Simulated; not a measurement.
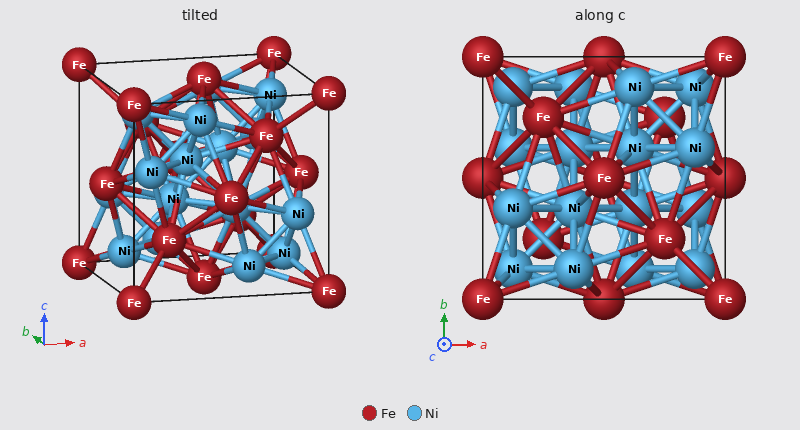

A ball-and-stick rendering, viewed slightly off an axis and along the c axis. The frame is the conventional unit cell; atoms at its boundary are shown with their periodic copies. Cell: a = 6.56 Å, b = 6.56 Å, c = 6.56 Å, α = 90.00°, β = 90.00°, γ = 90.00°.

The initial geometry was a structure listed in the Materials Project. Earlier steps of the study may have refined or changed the cell and positions. The program was used for an electronic-structure calculation on it.

Describe the arrangement of the atoms.

Answer. The structure is one of FeNi$_{2}$. Its lattice is face-centred cubic, its space group Fd-3m (No. 227). Prototype: cubic Laves phase (C15, MgCu₂ type). Content of the cell: 8 Fe, 16 Ni (Z = 8). Around each Fe lie twelve Ni and four Fe (about 2.7 Å to Ni, 2.8 Å to Fe). Ni is coordinated by six Fe and six Ni (about 2.7 Å to Fe, 2.3 Å to Ni). The bonds build a three-dimensional framework.

Theory: DFT PBE, scalar-relativistic, plane waves, PAW. Numerical settings: 420 eV cutoff, k-points about 0.17 Å⁻¹ apart, Gaussian smearing of 0.1 eV, collinear spins.

Which atoms carry magnetic moments in this run, and how do they order?

Answer. The state reached is ferromagnetic. Sizes: Fe 3.0 μB and Ni 0.7 μB; net moment 8.3 μB in the run's cell of 6 atoms.

Is the electronic structure metallic or gapped?

Answer. No gap: in this calculation bands cross the Fermi level.

What are the atomic charges by Bader's partition?

Answer. Fe +0.46 e; Ni -0.23 e.

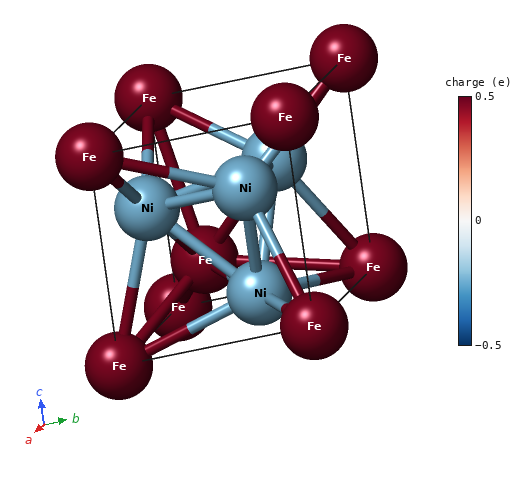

The atoms coloured by those charges. The run's cell of 6 atoms is drawn, so axes and origin can differ from the first picture.

Are forces and stress small enough to call this relaxed?

Answer. Yes. All forces vanish to within 0.01 eV/Å. The pressure is 0.0 GPa, close to zero.

The run behind this (6 atoms in its input, 2 SCF iterations) took 91 s on one thread of Arm Neoverse V2, with a peak memory of 0.6 GiB. Launch command: `dft run input.yaml --threads 1 --pin off --max-ram 2560MiB --backend cpu --events-out ev --progress --plain --runs-dir out`. The host was shared with other jobs. The program was a development build.
